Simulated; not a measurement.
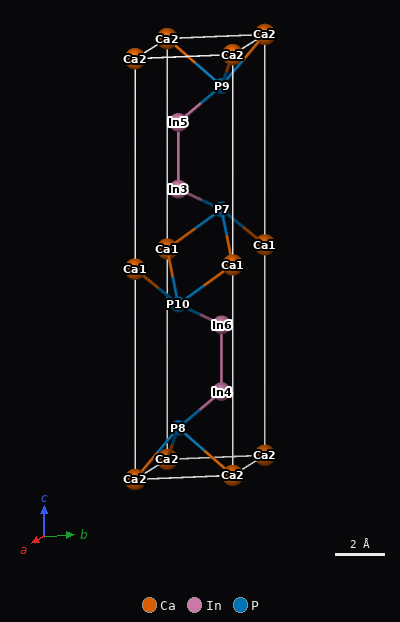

Figure 1. The structure (ball-and-stick view of the reduced cell, seen slightly off an axis; atoms are numbered from 1 in the order of the input). Near neighbours in the crystal (not all of them lie inside the picture): Ca has 6 P at 2.98 Å; In has 1 In at 2.81 Å and 3 P at 2.64 Å; P has 3 Ca at 2.98 Å and 3 In at 2.64 Å.

**Two runs on CaIn₂P₂**

System: CaIn₂P₂ (P6₃/mmc, 10 atoms in the cell, total charge +1).
Method of run A: DFT, PBE, plane waves, PAW, no spin polarisation.

The structure derives from an entry of the Crystallography Open Database. Text and figures count atoms from 1; the logs count them from 0 in places.

The input, run A:
```yaml
crystal:
  lattice:
    - [2.042626, 3.537928, 0.0]
    - [-2.042626, 3.537928, 0.0]
    - [0.0, 0.0, 17.681767]
  atoms:
    - { symbol: Ca, position: [0.0, 0.0, 0.5] }
    - { symbol: Ca, position: [0.0, 0.0, 0.0] }
    - { symbol: In, position: [0.6667, 0.6666, 0.32934] }
    - { symbol: In, position: [0.3334, 0.3333, 0.82934] }
    - { symbol: In, position: [0.6667, 0.6666, 0.17066] }
    - { symbol: In, position: [0.3333, 0.3333, 0.67066] }
    - { symbol: P, position: [0.3333, 0.3334, 0.39679] }
    - { symbol: P, position: [0.6666, 0.6667, 0.89679] }
    - { symbol: P, position: [0.3333, 0.3334, 0.10321] }
    - { symbol: P, position: [0.6667, 0.6667, 0.60321] }
  symmetry: { tolerance: 0.0003 }
kpoints:
  mp_grid: { grid: [5, 5, 1], shift: [0, 0, 0] }
magnetization:
  spin_polarized: false
scf:
  occupations: { method: fermi_dirac }
hamiltonian:
  pseudopotentials: { kind: paw }
  xc: pbe
basis:
  ecutwfc: 420
  ecutrho_ratio: 4
output:
  forces: true
  stress: true
  eigenvalues: true
total_charge: 1
```

Command:
```bash
dft run input.yaml --threads 1 --pin off --max-ram 2560MiB --backend cpu --events-out ev --progress --plain --runs-dir out
```

Hardware: 1 thread of Intel Xeon @ 2.50GHz (Skylake/Cascade Lake), 128 GiB of memory available, shared host.

Output, shortened to warnings, some set-up lines, iterations and results (run A):
```
Warning: the atoms were moved onto the symmetric positions of the space group found under crystal.symmetry.tolerance 3.0e-4 (fractional; no operation is sought that the atoms, as they stand in a round, miss by more than twice it, and no atom is moved by as much as it), and the run uses the moved positions. Before a round's move an operation carried an atom to 4.09e-4 Å from where it should land, …
Basis set: ecut = 420 eV, 4955 PW (Γ), exchange–correlation on 60×60×240 points (8 copies of the dense FFT grid, shifted against one another)
Symmetry: 24 space group operations
k-points: 5 of 25
Initial density: superposition of atomic densities (neutral atoms scaled as one to the charged cell's electrons: chi_scale 0, normalization atom), corrected by the library's trained network
[...]
SCF iter   1: F=—  HF=-29061.746915 eV  |F-HF|=—  |Δ(HF+E_count)|=         —  Δρ=2.12e-2  dr2=1.79e0  ethr=1.77e-3  ⟨swp⟩=13.2  Hψ=1470  notcnv=0
SCF iter   2: F=—  HF=-29061.680574 eV  |F-HF|=—  |Δ(HF+E_count)|=   6.63e-2  Δρ=2.09e-2  dr2=1.67e0  ethr=1.77e-3  ⟨swp⟩=4.4  Hψ=668  notcnv=0  defer=7
SCF iter   3: F=—  HF=-29061.103412 eV  |F-HF|=—  |Δ(HF+E_count)|=   5.77e-1  Δρ=1.32e-3  dr2=1.25e-2  ethr=1.77e-3  ⟨swp⟩=3.2  Hψ=551  notcnv=0  defer=7
SCF iter   4: F=—  HF=-29061.100702 eV  |F-HF|=—  |Δ(HF+E_count)|=   2.71e-3  Δρ=4.39e-4  dr2=1.65e-3  ethr=1.38e-5  ⟨swp⟩=3.8  Hψ=573  notcnv=0  defer=2
SCF iter   5: F=—  HF=-29061.100468 eV  |F-HF|=—  |Δ(HF+E_count)|=   2.34e-4  Δρ=1.68e-4  dr2=6.71e-5  ethr=1.81e-6  ⟨swp⟩=2.6  Hψ=420  notcnv=0  defer=2
SCF iter   6: F=—  HF=-29061.100517 eV  |F-HF|=—  |Δ(HF+E_count)|=   4.86e-5  Δρ=4.85e-5  dr2=4.79e-6  ethr=7.37e-8  ⟨swp⟩=2.0  Hψ=502  notcnv=0  defer=2
SCF iter   7: F=—  HF=-29061.100521 eV  |F-HF|=—  |Δ(HF+E_count)|=   4.55e-6  Δρ=1.38e-5  dr2=5.09e-7  ethr=5.26e-9  ⟨swp⟩=2.0  Hψ=455  notcnv=0  defer=2
SCF iter   8: F=-29061.100521 eV  HF=-29061.100521 eV  |F-HF|=1.15e-8  |Δ(HF+E_count)|=   2.63e-8  Δρ=3.48e-6  dr2=3.74e-8  ethr=1.10e-10  ⟨swp⟩=11.2  Hψ=1346  notcnv=0
SCF 1 converged in 8 iterations: F = -29061.100521 eV  dr2 = 3.74e-8
SCF converged after 8 iterations
Free energy (F): -29061.100521 eV
Harris-Foulkes:  -29061.100521 eV  (|F-HF|=1.15e-8)
Internal energy: -29061.014007 eV  (E = F + TS)
E sigma→0 (E₀):  -29061.057264 eV
Entropy (-TS):   -0.086514 eV (-8.651 meV/atom)
Fermi energy:    6.835334 eV
--- Per-component energies (eV) ---
  E_band       = -475.735844
  E_kinetic    = 1792.145544
  E_local      = -6924.491337  (includes V_loc(G=0)·N_el)
  E_nonlocal   = 1727.954443
  E_hartree    = 2635.406415
  E_xc         = -1371.774937
  E_vxc        = -969.784451  (∫ρ·V_xc dr)
  E_paw        = -20613.101448  (= ΣΔE_a)
  E_vpaw       = -1372.367289  (= ΣTr[D̂ρ^β])
  E_aug_tail   = 0.000101  (compensation charges beyond the density's cutoff)
  E_ewald      = -6307.152789
  E_smearing   = -0.086514  (= −TS)
  E_closure    = 0.000000  (closes the sum)
  E_deformation_potential = 13.682583  (in the stress; not in F)
  Σ components = -29061.100521   (vs F -29061.100521, Δ=0.00e0)
--- Forces (eV/Å), atoms counted from 1 ---
  atom   1  Ca     0.00000000     0.00000000     0.00000000
  atom   2  Ca    -0.00000000     0.00000000    -0.00000000
  atom   3  In     0.00000000    -0.00000000     0.34734892
  atom   4  In     0.00000000     0.00000000     0.34734892
  atom   5  In     0.00000000    -0.00000000    -0.34734892
  atom   6  In     0.00000000     0.00000000    -0.34734892
  atom   7  P      0.00000000     0.00000000    -0.14609474
  atom   8  P      0.00000000    -0.00000000    -0.14609474
  atom   9  P      0.00000000     0.00000000     0.14609474
  atom  10  P      0.00000000    -0.00000000     0.14609474
  max |Σ_I F_I| component: 9.25e-17 eV/Å
--- Stress (GPa, compression-positive) ---
        1.121297       0.000000       0.000000
        0.000000       1.121297       0.000000
        0.000000       0.000000       0.746378
  P = ⅓ Tr σ = 0.9963 GPa (9.963 kbar)
```

The input of run B differs as follows (lines with − go, lines with + come):
```diff
-  ecutrho_ratio: 4
-total_charge: 1
```

What does this change do to the results?

The total energies belong to different systems, so their difference says nothing on which is more stable or more accurate. The pressure goes from 1.00 to −0.49 GPa. The largest force goes from 0.347 to 0.120 eV/Å. A charged cell is computed with a uniform neutralising background, so its energy and pressure depend on the cell and aren't those of a real crystal. The SCF takes 9 iterations against 8.

Output, shortened to warnings, some set-up lines, iterations and results (run B):
```
Warning: the atoms were moved onto the symmetric positions of the space group found under crystal.symmetry.tolerance 3.0e-4 (fractional; no operation is sought that the atoms, as they stand in a round, miss by more than twice it, and no atom is moved by as much as it), and the run uses the moved positions. Before a round's move an operation carried an atom to 4.09e-4 Å from where it should land, …
Basis set: ecut = 420 eV, 4955 PW (Γ), exchange–correlation on 60×60×240 points (8 copies of the dense FFT grid, shifted against one another)
Symmetry: 24 space group operations
k-points: 5 of 25
Initial density: superposition of atomic densities (neutral atoms: chi_scale 0, normalization atom), corrected by the library's trained network
[...]
SCF iter   1: F=—  HF=-29053.879903 eV  |F-HF|=—  |Δ(HF+E_count)|=         —  Δρ=2.70e-3  dr2=4.60e-2  ethr=1.77e-3  ⟨swp⟩=13.2  Hψ=1450  notcnv=0
SCF iter   2: F=—  HF=-29053.957831 eV  |F-HF|=—  |Δ(HF+E_count)|=   7.79e-2  Δρ=4.14e-3  dr2=4.76e-1  ethr=5.00e-5  ⟨swp⟩=4.6  Hψ=737  notcnv=0
SCF iter   3: F=—  HF=-29053.878510 eV  |F-HF|=—  |Δ(HF+E_count)|=   7.93e-2  Δρ=9.77e-4  dr2=5.06e-3  ethr=5.00e-5  ⟨swp⟩=4.4  Hψ=669  notcnv=0
SCF iter   4: F=—  HF=-29053.879189 eV  |F-HF|=—  |Δ(HF+E_count)|=   6.78e-4  Δρ=4.56e-4  dr2=5.48e-3  ethr=5.50e-6  ⟨swp⟩=2.6  Hψ=493  notcnv=0
SCF iter   5: F=—  HF=-29053.878407 eV  |F-HF|=—  |Δ(HF+E_count)|=   7.81e-4  Δρ=1.94e-4  dr2=1.05e-3  ethr=5.50e-6  ⟨swp⟩=2.0  Hψ=318  notcnv=0
SCF iter   6: F=—  HF=-29053.878233 eV  |F-HF|=—  |Δ(HF+E_count)|=   1.74e-4  Δρ=6.09e-5  dr2=9.55e-5  ethr=1.14e-6  ⟨swp⟩=2.0  Hψ=336  notcnv=0
SCF iter   7: F=—  HF=-29053.878263 eV  |F-HF|=—  |Δ(HF+E_count)|=   3.01e-5  Δρ=6.75e-6  dr2=6.19e-7  ethr=1.04e-7  ⟨swp⟩=2.0  Hψ=356  notcnv=0
SCF iter   8: F=—  HF=-29053.878263 eV  |F-HF|=—  |Δ(HF+E_count)|=   1.98e-7  Δρ=3.39e-6  dr2=2.93e-7  ethr=1.09e-10  ⟨swp⟩=10.2  Hψ=1366  notcnv=0
SCF iter   9: F=-29053.878263 eV  HF=-29053.878263 eV  |F-HF|=2.32e-9  |Δ(HF+E_count)|=   4.30e-8  Δρ=7.24e-7  dr2=3.86e-9  ethr=1.09e-10  ⟨swp⟩=3.0  Hψ=939  notcnv=0
SCF 1 converged in 9 iterations: F = -29053.878263 eV  dr2 = 3.86e-9
SCF converged after 9 iterations
Free energy (F): -29053.878263 eV
Harris-Foulkes:  -29053.878263 eV  (|F-HF|=2.32e-9)
Internal energy: -29053.870158 eV  (E = F + TS)
E sigma→0 (E₀):  -29053.874210 eV
Entropy (-TS):   -0.008105 eV (-0.810 meV/atom)
Fermi energy:    8.146328 eV
--- Per-component energies (eV) ---
  E_band       = -469.397791
  E_kinetic    = 1805.408716
  E_local      = -6924.531463  (includes V_loc(G=0)·N_el)
  E_nonlocal   = 1730.580860
  E_hartree    = 2637.429946
  E_xc         = -1381.659870
  E_vxc        = -982.663158  (∫ρ·V_xc dr)
  E_paw        = -20613.945659  (= ΣΔE_a)
  E_vpaw       = -1373.051057  (= ΣTr[D̂ρ^β])
  E_aug_tail   = 0.000101  (compensation charges beyond the density's cutoff)
  E_ewald      = -6307.152789
  E_smearing   = -0.008105  (= −TS)
  E_closure    = 0.000000  (closes the sum)
  Σ components = -29053.878263   (vs F -29053.878263, Δ=0.00e0)
--- Forces (eV/Å), atoms counted from 1 ---
  atom   1  Ca     0.00000000    -0.00000000     0.00000000
  atom   2  Ca     0.00000000    -0.00000000     0.00000000
  atom   3  In    -0.00000000    -0.00000000     0.11985955
  atom   4  In     0.00000000     0.00000000     0.11985955
  atom   5  In    -0.00000000    -0.00000000    -0.11985955
  atom   6  In     0.00000000     0.00000000    -0.11985955
  atom   7  P     -0.00000000     0.00000000     0.08466481
  atom   8  P     -0.00000000    -0.00000000     0.08466481
  atom   9  P     -0.00000000     0.00000000    -0.08466481
  atom  10  P     -0.00000000    -0.00000000    -0.08466481
  max |Σ_I F_I| component: 1.02e-16 eV/Å
--- Stress (GPa, compression-positive) ---
       -0.436335       0.000000       0.000000
        0.000000      -0.436335       0.000000
        0.000000       0.000000      -0.593693
  P = ⅓ Tr σ = -0.4888 GPa (-4.888 kbar)
```

The two runs side by side:

```tsv
quantity	run A	run B
outcome	converged	converged
free energy per atom (eV)	−2906.1101	−2905.3878
energy per atom, smearing taken to zero (eV)	−2906.1057	−2905.3874
pressure (GPa)	1.00	−0.49
largest force (eV/Å)	0.347	0.120
SCF iterations	8	9
irreducible k-points	5	5
plane waves at Γ	4955	4955
wall time (shared host)	8.7 s	7.5 s
```

For both runs: Warnings: the structure was made exactly symmetric.
